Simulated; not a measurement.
```yaml
crystal:
  lattice:
    - [3.78468, 0.00000, 0.00000]
    - [0.00000, 3.78468, 0.00000]
    - [0.00000, 0.00000, 3.78468]
  atoms:
    - { symbol: Rb, position: [0.00000, 0.00000, 0.00000] }
    - { symbol: Cl, position: [0.50000, 0.50000, 0.50000] }
```

Space group Pm-3m; a cell that goes back to a database of computed crystals (as listed there, or changed since), not necessarily the ambient phase.

All numbers below come from an electronic-structure code, DFT LDA, scalar-relativistic, plane waves, PAW.

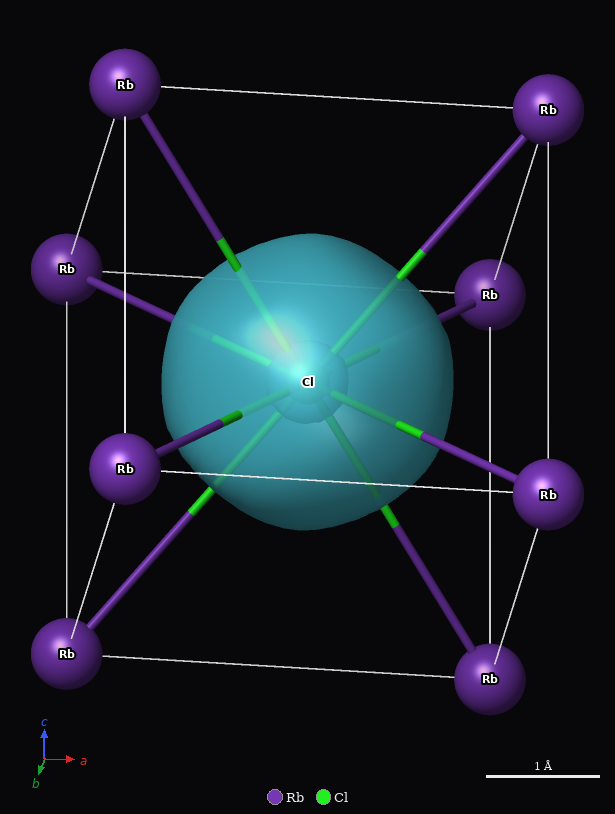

RbCl. Isosurface of the ELF at 0.65 (cyan), seen at an oblique angle. Only the valence region is drawn (cores and ρ < 0.01 e/Å³ removed). Sticks mark near contacts.

Question: Identify the bonds, lone pairs and shells in this picture.

Answer: The surface consists of one region wrapped around Cl (its valence shell), counted in one cell of 2 atoms. Regions shared between cells count once.

Values along some short contacts:
Rb–Cl (3.28 Å): the ELF is about 0.05 at the midpoint (an ionic contact with no shared pair).

Question: Does the calculation give a band gap?

Answer: It is gapped, with a Kohn–Sham gap of 5.1 eV at the computed k-points, an upper bound to the gap of this method.

Time and hardware: the LDA cell relaxation behind this (2 atoms in its input) took 1.2 s (wall time) on one thread of Intel Xeon 6975P-C (Granite Rapids), with a peak memory of 0.35 GiB. Launch command: `dft run input.yaml --threads 1 --pin off --max-ram 2048MiB --backend cpu --events-out ev --progress --plain --runs-dir out`. The host was shared, so the time is rough. The program was a development build.
